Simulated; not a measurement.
Given this structure:

```
Ga Sb
1.0
     5.66557    0.00000    0.00000
     0.00000    5.66557    0.00000
     0.00000    0.00000    5.66557
Ga Sb
4 4
Direct
  0.00000 0.00000 0.00000
  0.00000 0.50000 0.50000
  0.50000 0.00000 0.50000
  0.50000 0.50000 0.00000
  0.25000 0.25000 0.25000
  0.25000 0.75000 0.75000
  0.75000 0.25000 0.75000
  0.75000 0.75000 0.25000
```

**What crystal do these data define?**

Chemical formula GaSb. The atoms follow space group F-43m (No. 216); the Bravais lattice is face-centred cubic. The prototype is zinc blende (sphalerite type). With Z = 4, the cell contains 4 Ga, 4 Sb. Around each Ga lie four Sb in a tetrahedral arrangement at 2.45 Å. Each Sb atom is coordinated by four Ga in a tetrahedral arrangement at 2.45 Å. The bonds build a three-dimensional framework.

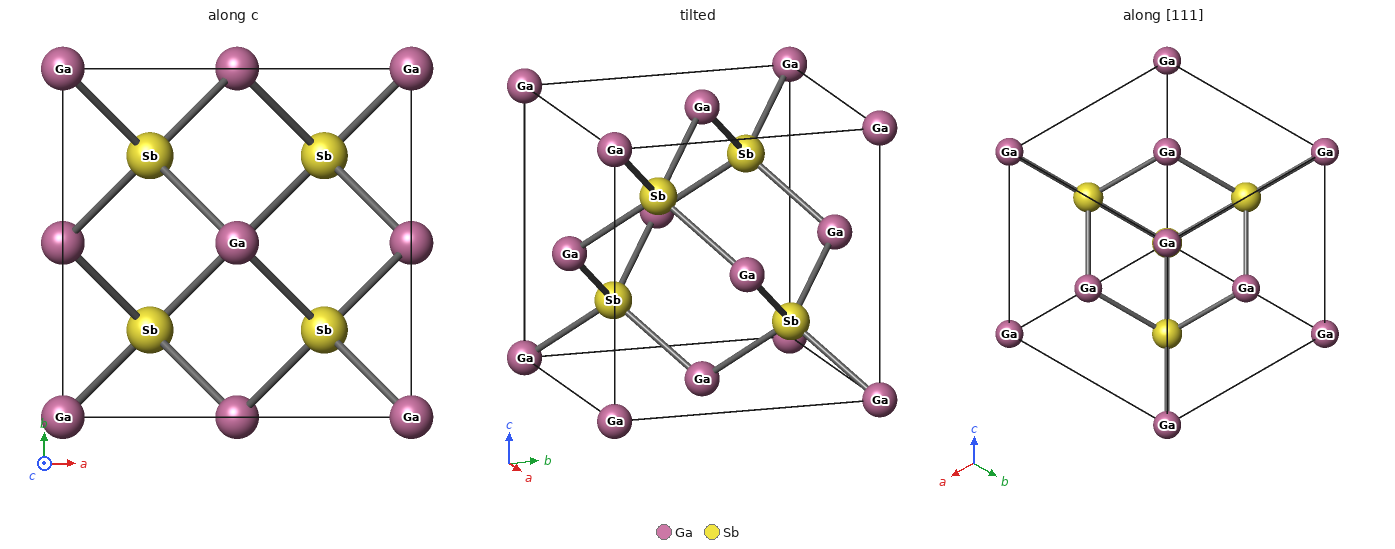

The crystal in a ball-and-stick representation, seen along the c axis, slightly off an axis and along [111]. The conventional unit cell is drawn as a box. Colours: gallium pink, antimony yellow.

Origin of the cell: a structure as deposited in the Crystallography Open Database. It was relaxed with DFT PBEsol, scalar-relativistic, plane waves, PAW under a constraint or pressure on the cell, so some stress remains.

At this level of theory the cell isn't at rest (compressed, at 20 GPa), so its distances can differ from those at equilibrium, the more so the softer the solid.

The PBEsol cell relaxation behind this (2 atoms in its input) took 2.4 min of wall time on one thread of Intel Xeon at 2.5 GHz (Skylake/Cascade Lake), with a peak memory of 0.44 GiB. Launch command: `dft run input.yaml --threads 1 --pin off --max-ram 3072MiB --backend cpu --events-out ev --progress --plain --runs-dir out`. The host was shared, so the time is rough. The program was a development build.
